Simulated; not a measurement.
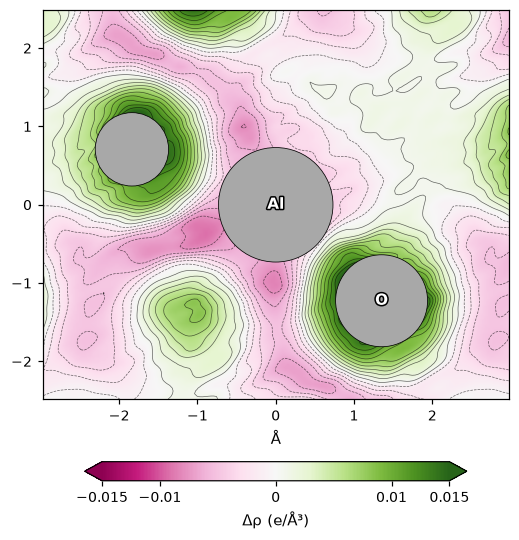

Al2O3. Difference of the valence pseudo-densities of two functionals at the same geometry, on the (100) plane of the calculation cell: r2SCAN less RPBE.

Both computed with an electronic-structure code (plane waves, PAW), on the same k-point mesh. Grey discs cover the atomic cores.

```
CELL_PARAMETERS angstrom
2.39880 1.38495 4.46271
-2.39880 1.38495 4.46271
0.00000 -2.76990 4.46271
ATOMIC_POSITIONS crystal
Al 0.69320 0.69320 0.69320
Al 0.30680 0.30680 0.30680
Al 0.50000 0.50000 0.50000
Al 0.00000 0.00000 0.00000
O 0.10797 0.39604 0.72036
O 0.27964 0.89203 0.60396
O 0.60396 0.27964 0.89203
O 0.39604 0.72036 0.10797
O 0.72036 0.10797 0.39604
O 0.89203 0.60396 0.27964
```

What does the difference map show?

Answer. Against RPBE, r2SCAN gives more density around O (+0.009 e/Å³ on average at 0.7 Å from the nucleus) and a change of +0.005 e/Å³ at the midpoint of Al–O.

Wall times with 10 atoms in the input: RPBE band structure, 4.5 s; r2SCAN band structure, 12 s. They ran on 4 threads of Arm Neoverse V2. This isn't a like-for-like benchmark. The hosts were shared, so the times are rough. The program was a development build.
